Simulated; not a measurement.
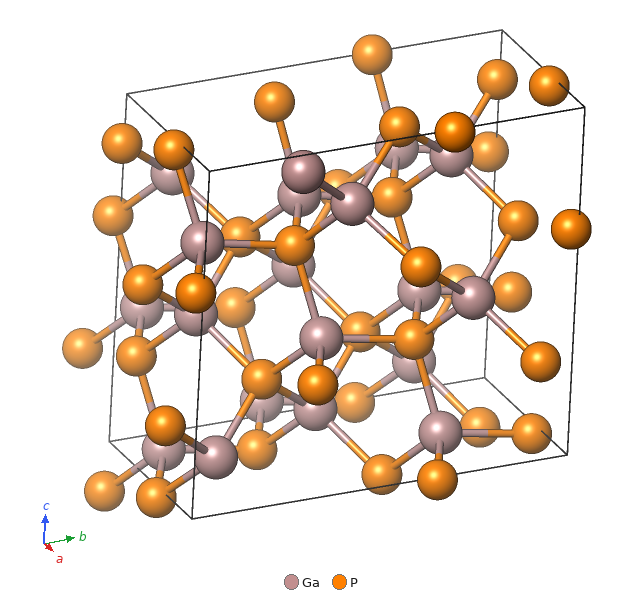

Crystal structure, ball-and-stick style, seen slightly off an axis. Thin lines show the simulation cell, with boundary atoms drawn in all their periodic places. Some neighbours outside the box are added.

In words:

The material is Ga₁₉P₁₇. The atoms follow space group R3m (No. 160); the Bravais lattice is rhombohedral (trigonal R). Cell content 19 Ga, 17 P; Z = 1. The neighbours of P are four Ga in a tetrahedral arrangement. Taking every contact within bonding distance, one finds Ga 4. The bonds build a three-dimensional framework.

It goes back to a structure listed in the Materials Project, repeated into a supercell with a point defect put in. The atoms were relaxed in a fixed cell with DFT PBE, scalar-relativistic, plane waves, PAW.

The PBE relaxation behind this (36 atoms in its input) took 5.7 min of wall time on 4 threads of Arm Neoverse V2, with a peak memory of 3.2 GiB. The host was shared, and the program was a development build.
